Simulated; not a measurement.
System: SiH4Pt4Se8 (slab).

Input

```
crystal:
  lattice:
    - [7.5434048785, 0.0, 0.0]
    - [-3.7717024393, 6.5327802559, 0.0]
    - [0.0, 0.0, 22.5470116858]
  atoms:
    - { symbol: Se, position: [0.3333333333, 0.1666666667, 0.3548142038] }
    - { symbol: Se, position: [0.3333333333, 0.6666666667, 0.3548142038] }
    - { symbol: Se, position: [0.8333333333, 0.1666666667, 0.3548142038] }
    - { symbol: Se, position: [0.8333333333, 0.6666666667, 0.3548142038] }
    - { symbol: Pt, position: [-4.4151e-06, -2.97092e-05, 0.4120657191] }
    - { symbol: Pt, position: [4.9386e-06, 0.5000243849, 0.4120392568] }
    - { symbol: Pt, position: [0.4999131056, 0.0001579857, 0.4117484535] }
    - { symbol: Pt, position: [0.4999182667, 0.4998903033, 0.4119933511] }
    - { symbol: Se, position: [0.166732779, 0.3334485287, 0.4691624001] }
    - { symbol: Se, position: [0.167616438, 0.8336483775, 0.4689862027] }
    - { symbol: Se, position: [0.6663228869, 0.3327142013, 0.4690874808] }
    - { symbol: Se, position: [0.6657615504, 0.8335411698, 0.4686671485] }
    - { symbol: H, position: [0.9475946984, 0.8211281986, 0.6725224134] }
    - { symbol: Si, position: [0.8539025089, 0.8252855847, 0.6145269855] }
    - { symbol: H, position: [0.6574561999, 0.822907534, 0.6252481123] }
    - { symbol: H, position: [0.9983838052, 1.0148007412, 0.5814671313] }
    - { symbol: H, position: [0.8131927404, 0.641592109, 0.579081065] }
basis:
  ecutwfc: 420
kpoints:
  mp_grid: { grid: [3, 3, 1] }
hamiltonian:
  xc: pbe
  dispersion: d3bj
scf:
  occupations: { method: gaussian, width: 0.1 }
output:
  forces: true
  eigenvalues: true
  write_density: true
  volumetric_format: npy
efield:
  axis: 3
  dipole_correction: true
  ramp_width: 0.04
```

Run with:

```sh
dft run input.yaml --threads 4 --pin off --max-ram 12288MiB --backend cpu --events-out ev --progress --plain --runs-dir out
```

Method: DFT PBE+D3(BJ), scalar-relativistic, plane waves, PAW.

Predict the valence pseudo-density between the atoms.

Answer. Pt–Se (2.53 Å): ρ at the midpoint is about 0.56 e/Å³.

Metal or insulator at this level of theory?

Answer. It is gapped, with a Kohn–Sham gap of 1.6 eV on the k-point mesh (the band edges may lie off the mesh, which would make the gap smaller).

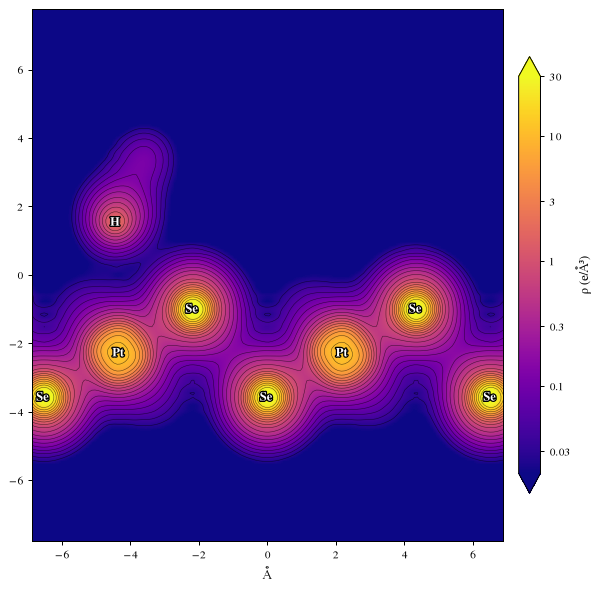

Computed valence pseudo-density on the (110) plane of the calculation cell, a cut from vacuum to vacuum. 

The density is the valence pseudo-density of a PAW calculation; it isn't the true density close to the nuclei.

The PBE+D3(BJ) single point behind this (17 atoms in its input) needed 21 s of wall time on 4 threads of Intel Xeon Platinum 8259CL (Skylake/Cascade Lake), with a peak memory of 3 GiB. The host was shared, and the program was a development build.
